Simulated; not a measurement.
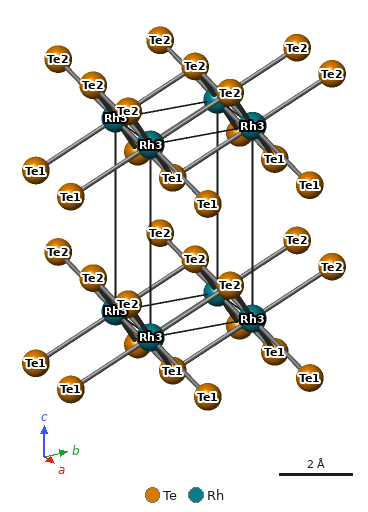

This is the input geometry for a relaxation of a crystal of Te₂Rh (set up in P-3m1). Style: ball-and-stick. Shown: the cell of the calculation, slightly off an axis.

The run lets the atoms move in a fixed cell.

These are results of Kohn-Sham DFT of a periodic cell, PBE, built-in PAW, not measurements.

The input:
```yaml
crystal:
  lattice:
    - [3.92, 0.0, 0.0]
    - [-1.96, 3.3948195828, 0.0]
    - [0.0, 0.0, 5.41]
  atoms:
    - { symbol: Te, position: [0.6666666667, 0.3333333333, 0.75] }
    - { symbol: Te, position: [0.3333333333, 0.6666666667, 0.25] }
    - { symbol: Rh, position: [0.0, 0.0, 0.0] }
hamiltonian:
  xc: pbe
  pseudopotentials: { kind: paw }
kpoints:
  mp_grid: { grid: [8, 8, 5] }
scf:
  occupations: { method: fermi_dirac, width: 0.05 }
output:
  forces: true
  stress: true
  eigenvalues: true
relax:
  f_tol: 0.01
  max_steps: 40
```

Run as
```bash
dft run input.yaml --threads 2 --pin off --max-ram 5632MiB --backend cpu --events-out ev --progress --plain --runs-dir out
```

What does the optimiser find from here?

Answer. The largest moves, 0.038 Å, are those of Te1 and Te2. Te2 goes along +c. Rh stays in place. The cell stays as it was. Among the contacts that change: Te1–Rh3 2.637 → 2.656 Å. The space group stays P-3m1 (No. 164). The energy falls by 4.8 meV per atom in 2 accepted moves (3 points after the start). The largest force component goes from 0.38 to 0.00036 eV/Å. The line search rejected the trial step at point 1 of the run. At step 1 the optimiser overshot: the energy rose above the start, and later steps came back. The run took 10 s on 2 threads of Arm Neoverse V1, on a shared host, peak memory 0.38 GiB.

Step by step:

| step | E − E(0), meV/atom | largest force component, eV/Å | note |
| --- | --- | --- | --- |
| 0 | 0.00 | 0.3771 |  |
| 1 | 17.36 | 0.8082 | rejected |
| 2 | -4.75 | 0.0196 |  |
| 3 | -4.77 | 0.0004 |  |

Limits of the set-up: layers or molecules are held without a dispersion correction, so their spacing is unreliable.
